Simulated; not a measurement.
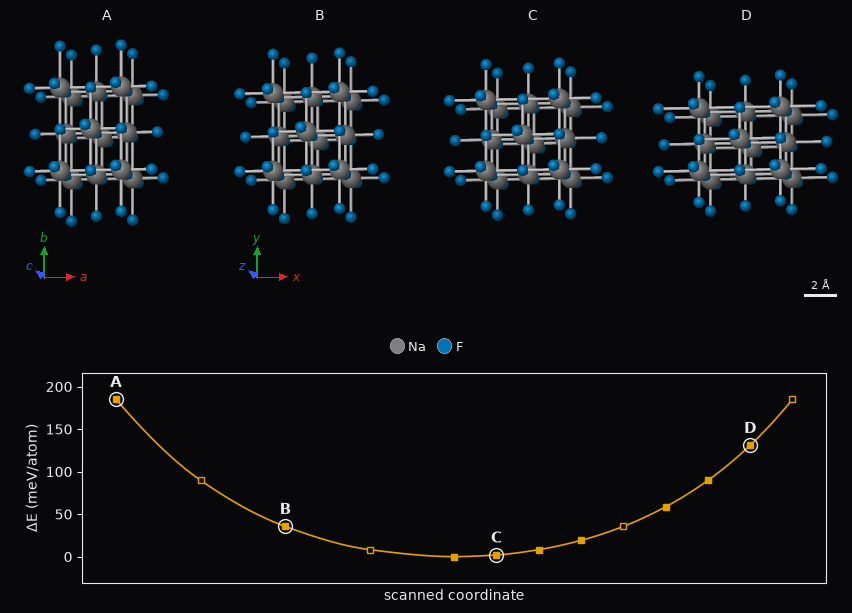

Frames of a one-coordinate scan of solid NaF (Fm-3m). x, y and z are the Cartesian axes of the input. Hollow markers are points alike by symmetry, not computed again. A ball-and-stick model of the conventional cell (4 times the calculation's cell), seen along the c axis, with a slight tilt. Lengths and directions refer to the drawn axes.

The calculation used an electronic-structure code, DFT PBEsol, scalar-relativistic, plane waves, PAW. (plane-wave cutoff 420 eV; k-point mesh 8 × 8 × 8; occupations gaussian; smearing width 0.05 eV; no spin polarisation). Energies (free energies at the smearing named) are counted from the cell as listed in its source, which wasn't relaxed.

Which coordinate changes from frame to frame?

Answer. The cell is strained along x and oppositely along y, with the atoms kept at their fractional coordinates. In the frames the strain is −0.15 (A), −0.075 (B), 0.0187 (C), 0.1312 (D). Of the computed points the lowest is at the strain 0.00, 0.0 meV/atom. The distortion takes the space group from Fm-3m to Fmmm. At the strain −0.15 the cell of the drawing goes a 4.647 → 3.950 Å, b 4.647 → 5.344 Å.

Time and hardware: 9 of the runs behind this (PBEsol single point; inputs of 2 atoms) took 0.83 to 1.3 s of wall time each (median 1.3 s), on one thread of Arm Neoverse V1 or Arm Neoverse V2. Launch command: `dft run input.yaml --threads 1 --pin off --max-ram 2560MiB --backend cpu --events-out ev --progress --plain --runs-dir out`. The hosts were shared, and the program was a development build.
